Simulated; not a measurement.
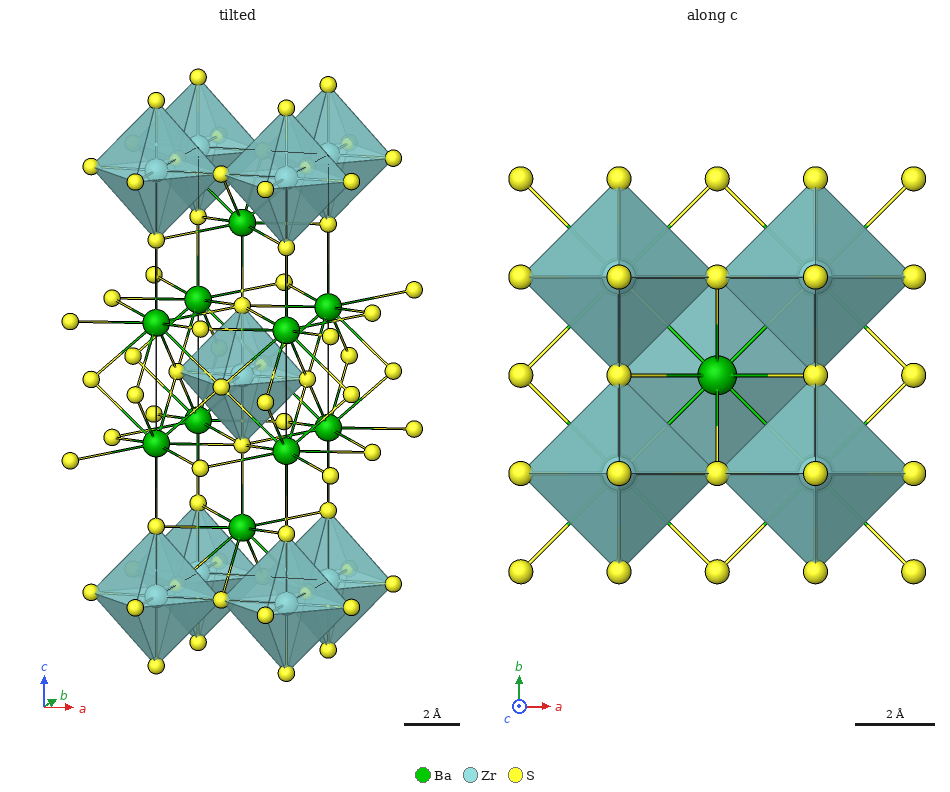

An orthographic polyhedral view of the structure, slightly off an axis and along the c axis. The conventional unit cell is outlined; an atom on or near a face, edge or corner is repeated at each equivalent position. A few atoms beyond the faces are included.

Ba$_{2}$ZrS$_{4}$, K₂NiF₄ type, space group I4/mmm (No. 139), a = 4.993 Å, b = 4.993 Å, c = 15.809 Å, α = 90.00°, β = 90.00°, γ = 90.00°. The initial geometry was a structure listed in the Materials Project. Earlier steps of the study may have refined or changed the cell and positions. It was run through an electronic-structure code as a DFT input.

This one geometry was computed with an electronic-structure code (DFT, plane waves, PAW) at four levels of theory: PBE with spin-orbit coupling, r2SCAN, PBE and PBEsol.

> Which level gives the highest pressure at this volume, and what does that say about its equilibrium volume?

Highest: PBE with spin-orbit coupling (0.0 GPa), r2SCAN (-0.3 GPa) and PBE (0.0 GPa), which points to the largest equilibrium volume. Lowest, with the smallest volume: PBEsol (-2.5 GPa). Levels within 0.5 GPa of each other can't be told apart.

> How does the band gap change with the level of theory?

PBEsol: a gap of 0.54 eV, indirect; PBE with spin-orbit coupling: a gap of 0.61 eV, indirect; PBE: a gap of 0.61 eV, indirect; r2SCAN: a gap of 0.91 eV, indirect.

> Collect the results in a table.

| level | cutoff (eV) | k-mesh of the run's cell | gap (eV) | pressure (GPa) |
| --- | --- | --- | --- | --- |
| PBE with spin-orbit coupling | 420 | 8×8×8 | 0.61 | 0.0 |
| r2SCAN | 500 | 8×8×8 | 0.91 | -0.3 |
| PBE | 420 | 8×8×8 | 0.61 | 0.0 |
| PBEsol | 420 | 8×8×8 | 0.54 | -2.5 |

Gaps are taken on the k-mesh or band path of each run.

Wall time of the runs with 7 atoms in the input: PBE single point, 79 s; PBEsol single point, 84 s; r2SCAN single point, 2.4 min; PBE single point with spin-orbit coupling, 4.3 min. They ran on 2 threads of Arm Neoverse V2. Launch command: `dft run input.yaml --threads 2 --pin off --max-ram 5120MiB --backend cpu --events-out ev --progress --plain --runs-dir out`. This isn't a like-for-like benchmark. The hosts were shared, and the program was a development build.
